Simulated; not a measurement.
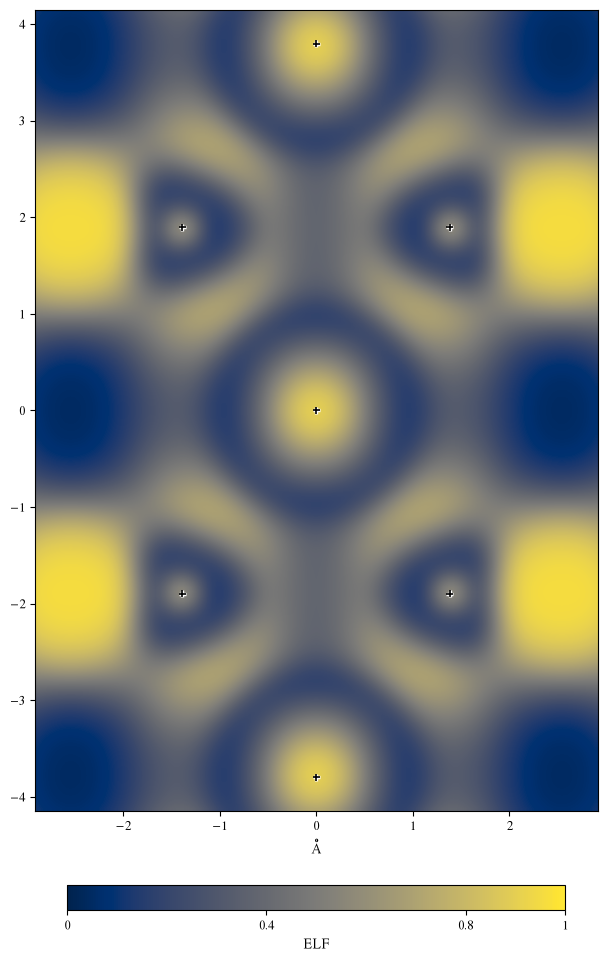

The ELF on a plane through atoms (crosses mark nuclei in the plane).

All numbers below come from an electronic-structure code, DFT, PBE, PAW with the program's default frozen-core files, scalar-relativistic.

Candidates:
A. GdGe, a = 4.00 Å, b = 4.29 Å, c = 10.87 Å, α = 90.00°, β = 90.00°, γ = 90.00°. Space group Cmcm; a cell that goes back to a database of computed crystals (as listed there, or changed since), not necessarily the ambient phase; spin-polarised.
B. FeSi2, a = 2.68 Å, b = 2.68 Å, c = 5.13 Å, α = 90.00°, β = 90.00°, γ = 90.00°. Space group P4/mmm; not relaxed (largest force 0.5 eV/Å); computed pressure about 4 GPa in this cell; the program warned that a starting moment wasn't kept; spin-polarised.
C. Cr, a = 4.20 Å, b = 2.97 Å, c = 4.20 Å, α = 90.00°, β = 90.00°, γ = 90.00°. Space group Im-3m; a cell that goes back to a database of computed crystals (as listed there, or changed since), not necessarily the ambient phase; computed pressure about −25 GPa in this cell; the program warned that a starting moment wasn't kept; spin-polarised, but the moments vanished.

Question: Which candidate gave the map?

Answer: Candidate B: FeSi2 on the (110) plane of the conventional cell, which holds Fe and Si. Fe–Si (2.35 Å): the ELF peaks at about 0.65 in the valence shell of Si, 0.9 Å from its nucleus, and is about 0.45 at the midpoint.

Timing: 3 timed runs behind this (inputs of 3 to 4 atoms) took 4 s to 4.8 min of wall time each, on 2 threads of Arm Neoverse V1 or Intel Xeon Platinum 8488C (Sapphire Rapids). Launch command: `dft run input.yaml --threads 2 --pin off --max-ram 6144MiB --backend cpu --events-out ev --progress --plain --runs-dir out`. The hosts were shared with other jobs. The program was a development build.
